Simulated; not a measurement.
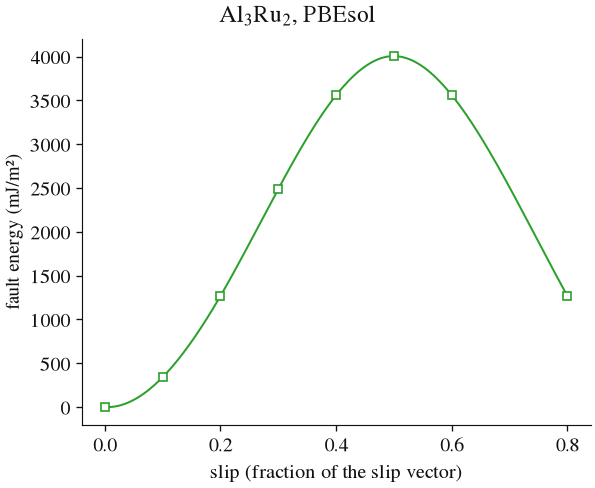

Plotted: fault energy against slip for Al₃Ru₂, space group I4/mmm (No. 139).

Starting cell:
```
CELL_PARAMETERS angstrom
-3.07336 0.00000 0.00000
0.00000 -3.07336 0.00000
0.00000 0.00000 14.25166
ATOMIC_POSITIONS crystal
Al 0.50000 0.50000 0.25000
Al 0.00000 0.00000 0.75000
Al 0.50000 0.50000 0.05626
Al 0.00000 0.00000 0.55626
Al 0.50000 0.50000 0.44374
Al 0.00000 0.00000 0.94374
Ru 0.00000 0.00000 0.35566
Ru 0.50000 0.50000 0.85566
Ru 0.00000 0.00000 0.14434
Ru 0.50000 0.50000 0.64434
```

Computed with an electronic-structure code: rigid slide of a crystal across a plane by tilting cell vector c, one fault a cell, unrelaxed, by plane-wave density functional theory with PAW datasets, free energies less that of the undisturbed cell; scalar-relativistic. Level: PBEsol, no spin polarisation.

| setting | value |
| --- | --- |
| wave cutoff | 420 eV |
| k mesh | 15×15×4 |
| occupations | Gaussian |
| smearing width | 0.15 eV |
| k shift | (0, 0, 0) (mesh steps) |
| start | relaxed |
| height of the cut | 0 (fraction of cell vector c) |
| slip vector | (1, 0) (multiples of cell vectors a and b) |

The points at slip 0.6 and 0.8 follow from computed ones by symmetry.

From this curve and the settings, what does the calculation give for the shear traction at the same points?

The shear traction goes from 0.00 GPa at slip 0.0 to −37.04 GPa at 0.8, not monotonically, with a high of 39.95 GPa at 0.3.

```json
{"slip (fraction of the slip vector)": "0.0", "shear traction (GPa)": "0.00"}
{"slip (fraction of the slip vector)": "0.1", "shear traction (GPa)": "21.66"}
{"slip (fraction of the slip vector)": "0.2", "shear traction (GPa)": "37.04"}
{"slip (fraction of the slip vector)": "0.3", "shear traction (GPa)": "39.95"}
{"slip (fraction of the slip vector)": "0.4", "shear traction (GPa)": "27.08"}
{"slip (fraction of the slip vector)": "0.5", "shear traction (GPa)": "0.00"}
{"slip (fraction of the slip vector)": "0.6", "shear traction (GPa)": "-27.08"}
{"slip (fraction of the slip vector)": "0.8", "shear traction (GPa)": "-37.04"}
```

Run times: 6 of the runs behind this (PBEsol single point; inputs of 10 atoms) took 29 to 60 s of wall time each (median 48 s), on 2 threads of Intel Xeon Platinum 8259CL (Skylake/Cascade Lake). Launch command: `dft run input.yaml --threads 2 --pin off --max-ram 5120MiB --backend cpu --events-out ev --progress --plain --runs-dir out`. The hosts were shared with other jobs. The program was a development build.
